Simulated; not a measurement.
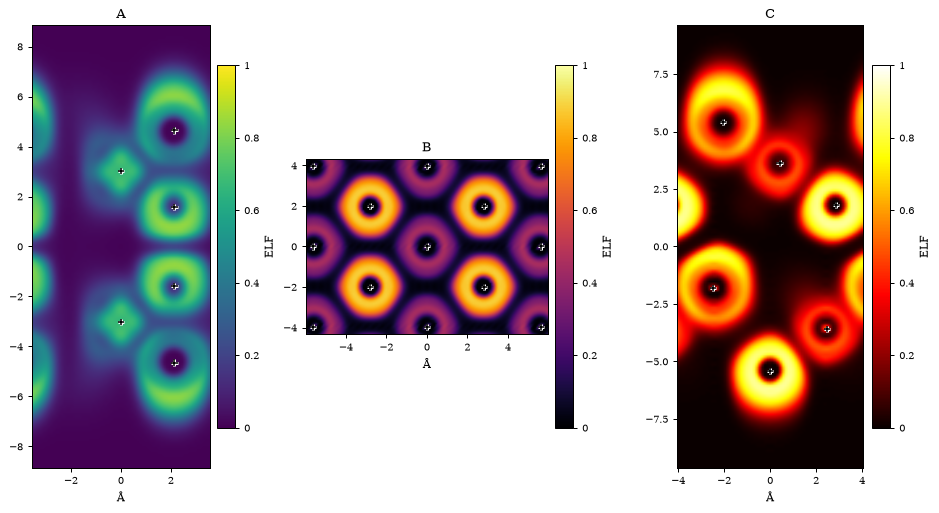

The electron localisation function of 3 systems, each on a plane through atoms (crosses mark nuclei in the plane).

All numbers below come from DFT PBE+D3(BJ), scalar-relativistic, plane waves, PAW.

System 1: TePtSe (slab), the (110) plane of the calculation cell, a cut from vacuum to vacuum. Not relaxed (largest force component 0.3 eV/Å).

System 2: TlBr, the (101̄) plane of the calculation cell. Space group Pm-3m.

```cif
data_structure
_symmetry_space_group_name_H-M 'P 1'
_symmetry_Int_Tables_number 1
_cell_length_a 5.6274
_cell_length_b 5.6274
_cell_length_c 5.6274
_cell_angle_alpha 60.000
_cell_angle_beta 60.000
_cell_angle_gamma 60.000
_cell_volume 126.01
loop_
_atom_site_label
_atom_site_type_symbol
_atom_site_fract_x
_atom_site_fract_y
_atom_site_fract_z
_atom_site_occupancy
Tl1 Tl 0.00000 0.00000 0.00000 1
Tl2 Tl 0.50000 0.50000 0.50000 1
Br1 Br 0.25000 0.25000 0.25000 1
Br2 Br 0.75000 0.75000 0.75000 1
```

System 3: BiTeBr (slab), the (110) plane of the calculation cell, a cut from vacuum to vacuum. 

```xyz
6
Lattice="4.2723 0.0000 0.0000 -2.1362 3.7000 0.0000 0.0000 0.0000 24.7172" Properties=species:S:1:pos:R:3 pbc="T T T"
Br    2.1362    1.2333    4.5000
Bi    0.0000    0.0000    6.3363
Te    0.0000    2.4666    8.1087
Br   -1.8988    3.2889   11.7187
Bi    2.3735    0.8222   13.5549
Te    0.2373    2.0555   15.3272
```

Match each panel to its system.

Panel A is system 1, TePtSe: the plane holds Pt, Se and Te. Pt–Se (2.59 Å): the ELF is about 0.40 at the midpoint and 0.25 at its lowest between the atoms. Panel B is system 2, TlBr: the plane holds Tl and Br. Tl–Br (3.45 Å): the ELF is about 0.10 at the midpoint; no shared electron pair shows on this line. Panel C is system 3, BiTeBr: the plane holds Br, Bi and Te. Bi–Te (3.04 Å): the ELF peaks at about 0.70 in the valence shell of Te, 1.3 Å from its nucleus, and drops to about 0.35 between the two atoms.

Timing: 3 timed runs behind this (PBE+D3(BJ) single point; inputs of 4 to 6 atoms) needed 2.8 to 36 s of wall time each, on one thread of Arm Neoverse V2. Launch command of the longest: `dft run input.yaml --threads 1 --pin off --max-ram 3072MiB --backend cpu --events-out ev --progress --plain --runs-dir out`. The hosts were shared with other jobs. The program was a development build.
